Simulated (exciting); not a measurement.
System: Ge (space group Cmmm).

Calculation (exciting sodium): all-electron LAPW DFT, no spin polarisation; energies at scaled volumes of the given cell, shape and fractions fixed, counted from the fit's minimum, third-order Birch-Murnaghan fit. All runs: no spin polarisation.

```
   setting                                        value
potentials  all electron LAPW+lo, shipped species files
```

Settings that differ: LDA-Wigner: k mesh 8×8×7, occupations Gaussian, smearing width 0.136 eV; PBEsol: k mesh 11×11×10, occupations Fermi–Dirac, smearing width 0.05 eV.

Predict the energy against volume, with one curve for each functional. The cases: LDA-Wigner; PBEsol.

The fitted equilibrium volumes, smallest first, are PBEsol 18.453, LDA-Wigner 18.802 Å³/atom. The fitted bulk moduli, smallest first, are LDA-Wigner 72.1, PBEsol 76.4 GPa.

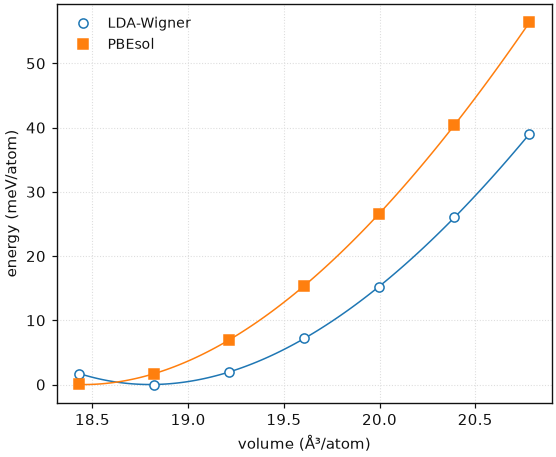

Note: the fit and the printed pressures may not fully agree, or the minimum may lie near the end of the range (PBEsol); the atomic fractions, and in a volume scan the shape, are frozen while scaling, which makes layered, chain and framework solids too stiff.

Wall-clock times, where recorded: LDA-Wigner equation of state (7 runs), 24 to 29 s each on one thread of AMD EPYC 7R13 (Zen 3); PBEsol equation of state (7 runs), 74 s to 2.2 min each on one thread of AMD EPYC 7R43 (Zen 3). Launch command: `OMP_NUM_THREADS=1 exciting_smp`. This isn't a like-for-like benchmark. The hosts were shared, so the times are rough.
